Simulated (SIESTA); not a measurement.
# Energy of Ta along an even scaling of the cell

System: Ta (Fm-3m, 1 atom in the cell).
Method: Kohn-Sham DFT of a periodic cell, PBEsol, PseudoDojo 0.4 standard, converted to PSML, no spin polarisation (SIESTA 5.4.2).

The 7 runs differ only in the geometry, by an even scaling of the cell at fixed fractional positions. The structure derives from an entry of the Crystallography Open Database.

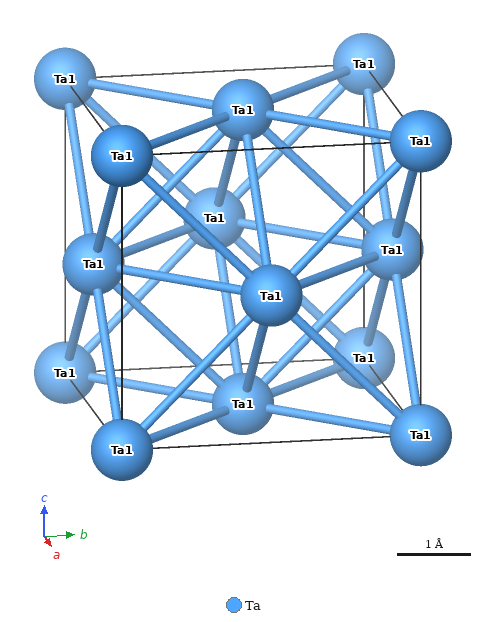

Figure 1. The structure of run 4 (ball-and-stick view of the cell 4 times as large as that of the calculation, set on its symmetry axes, seen slightly off an axis; atoms are numbered from 1 in the order of the input). An atom can appear more than once, as a periodic image.

**Input of run 4**
```
SystemName                      Ta
SystemLabel                     Ta
NumberOfSpecies                 1
NumberOfAtoms                   1
%block ChemicalSpeciesLabel
  1  73 Ta
%endblock ChemicalSpeciesLabel

LatticeConstant                 1.0 Ang
%block LatticeVectors
     0.0000000000     2.1100000000     2.1100000000
     2.1100000000     0.0000000000     2.1100000000
     2.1100000000     2.1100000000     0.0000000000
%endblock LatticeVectors
AtomicCoordinatesFormat         Fractional
%block AtomicCoordinatesAndAtomicSpecies
     0.0000000000     0.0000000000     0.0000000000  1  Ta
%endblock AtomicCoordinatesAndAtomicSpecies

%block kgrid.MonkhorstPack
   11   0   0  0.0
    0  11   0  0.0
    0   0  11  0.0
%endblock kgrid.MonkhorstPack
XC.Functional                   GGA
XC.Authors                      PBEsol
PAO.BasisSize                   DZP
PAO.EnergyShift                 0.003 Ry
Mesh.Cutoff                     800 Ry
OccupationFunction              FD
ElectronicTemperature           0.05 eV
MaxSCFIterations                120
SCF.MustConverge                false
SCF.Mixer.Method                Pulay
SCF.Mixer.Weight                0.25
SCF.Mixer.History               8
SCF.DM.Tolerance                5.0e-05
SCF.H.Tolerance                 1.0e-03 eV
WriteForces                     true
Charge.Mulliken                 end
%block PAO.Basis
  Ta 5
  n=5 0 2
    3.138 0.000
  n=6 0 2
    7.687 0.000
  n=5 1 2
    3.782 0.000
  n=6 1 1
    7.687
  n=5 2 2
    7.138 0.000
%endblock PAO.Basis
```

Command:
```bash
siesta < Ta.fdf > Ta.out 2>&1
```

Run 2 differs from it as follows:
```diff
-     0.0000000000     2.1100000000     2.1100000000
-     2.1100000000     0.0000000000     2.1100000000
-     2.1100000000     2.1100000000     0.0000000000
+     0.0000000000     2.0814829907     2.0814829907
+     2.0814829907     0.0000000000     2.0814829907
+     2.0814829907     2.0814829907     0.0000000000
```

**Results, with one run withheld**

| run | volume per atom (Å³) | free energy per atom, from the lowest run given (meV) | pressure (GPa) |
| --- | --- | --- | --- |
| 1 | 17.661 | 18.72 | 8.88 |
| 2 | 18.036 | ? | ? |
| 3 | 18.412 | 0.00 | −0.55 |
| 4 | 18.788 | 6.05 | −4.53 |
| 5 | 19.164 | 21.11 | −8.28 |
| 6 | 19.539 | 44.75 | −11.80 |
| 7 | 19.915 | 76.20 | −14.89 |

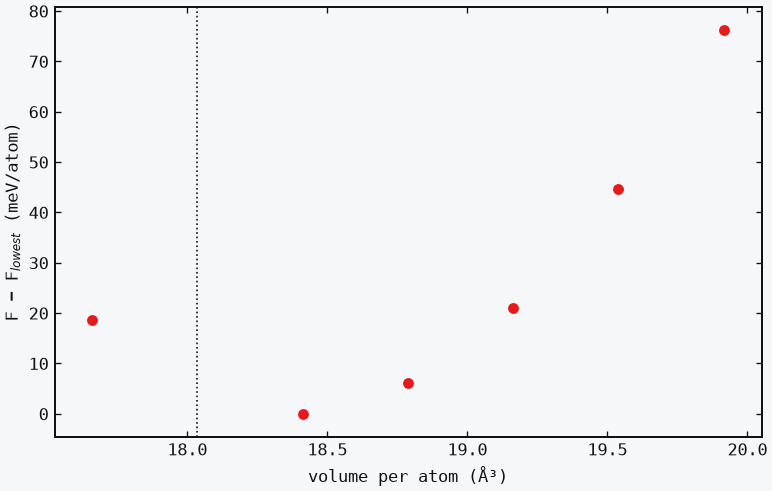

Figure 2. Free energy per atom of the runs given; the dotted line marks run 2.

What should run 2 give?

A cubic polynomial in V^(−2/3) (the Birch–Murnaghan form), fitted to the 6 runs given, misses them by at most 0.06 meV per atom. With x = V^(−2/3) − 0.14099 Å⁻², it reads F = 9.208 − 7022.3 x + 1.3467e+06 x² − 5.0593e+06 x³ (meV per atom). At run 2 it gives 4.01 meV per atom, and the run itself gives 3.79. The slope of the fit gives a pressure −dF/dV of 3.93 GPa there, and the run prints 3.92 GPa. The fit has its minimum at 18.370 Å³ per atom, where V d²F/dV² gives 209 GPa: the bulk modulus at this level, since symmetry fixes the shape and the positions.

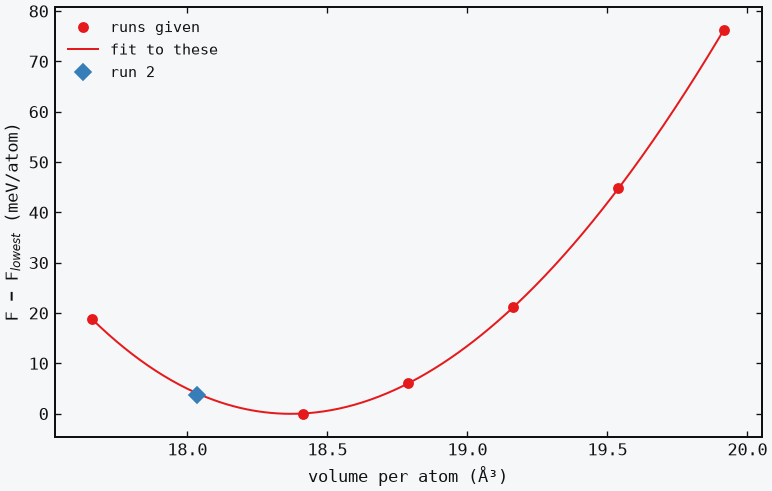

Figure 3. The fit and the withheld run.

**Some lines of the output (run 2)**
```
[...]
outcell: Cell volume (Ang**3)        :     18.0363
stepf: Fermi-Dirac step function
siesta: Etot    =     -1770.025453
siesta: FreeEng =     -1770.036355
        iscf     Eharris(eV)        E_KS(eV)     FreeEng(eV)     dDmax    Ef(eV) dHmax(eV)
siesta: E_KS(eV) =            -1770.3821
siesta: E_KS - E_eggbox =     -1770.3821
siesta: Etot    =     -1770.382062
siesta: FreeEng =     -1770.394375
siesta:         Fermi =      -4.589000
siesta: Cell volume =         18.036348 Ang**3
    Orbital volume contribution        =           1.260308 eV
```

Notes: Points of doubt noted for this run: mulliken charges of long orbitals. Spin–orbit coupling is left out, which matters for Ta. With a small basis of atomic orbitals these values can differ much from converged plane-wave results.

Cost: 7 timed runs behind this (PBEsol single point) took 46 to 56 s of wall time each (median 50 s), on one thread of AMD EPYC 7R43 (Zen 3). Launch command of the longest: `siesta Ta.fdf > Ta.out 2>&1`. The hosts were shared with other jobs.
